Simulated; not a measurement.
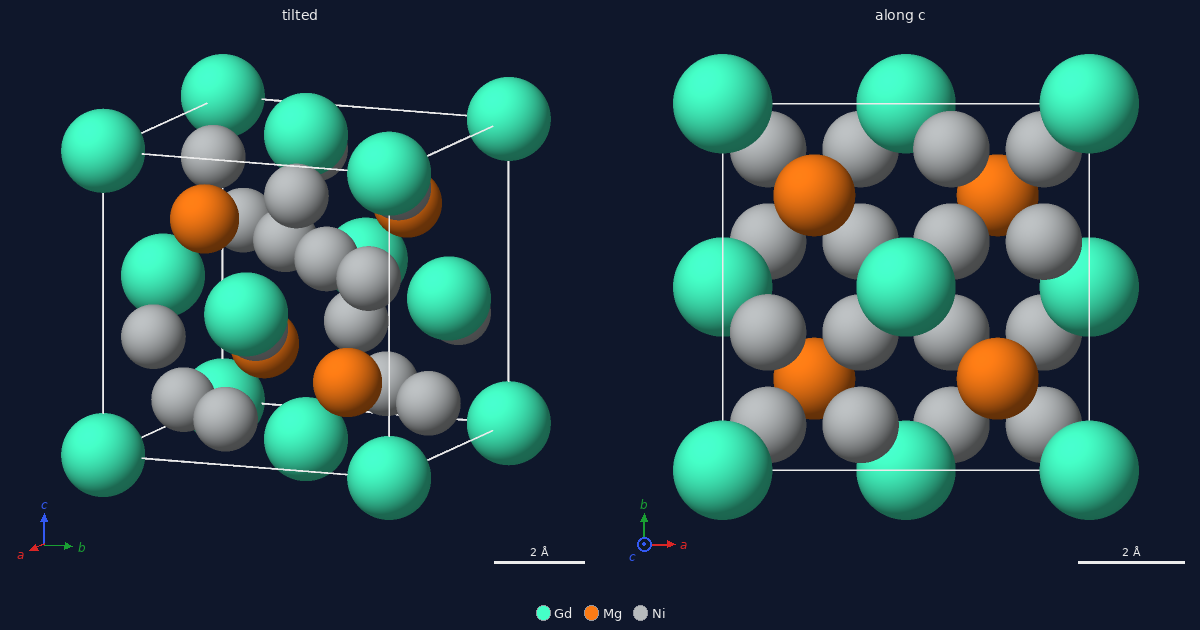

Spheres-only drawing of the structure, looking slightly off an axis and along the c axis. Atoms at the boundary of the conventional unit cell (the box) are drawn once for each face, edge or corner they touch.

What is the formula unit?

Answer. GdMgNi4. The cell holds 4 Gd, 4 Mg, 16 Ni, counting shared atoms by their share.

Identify the Bravais lattice.

Answer. Face-centred cubic.

Its origin is a structure listed in the Materials Project. Earlier steps of the study, as a rule a relaxation of our own, may have changed the cell and positions, so they can lie some per cent off the listed ones. The program was used for an electronic-structure calculation on it.

The PBEsol single point behind this (24 atoms in its input) needed 50 s on 8 threads of AMD EPYC 7R43 (Zen 3), with a peak memory of 3 GiB. The host was shared, and the program was a development build.
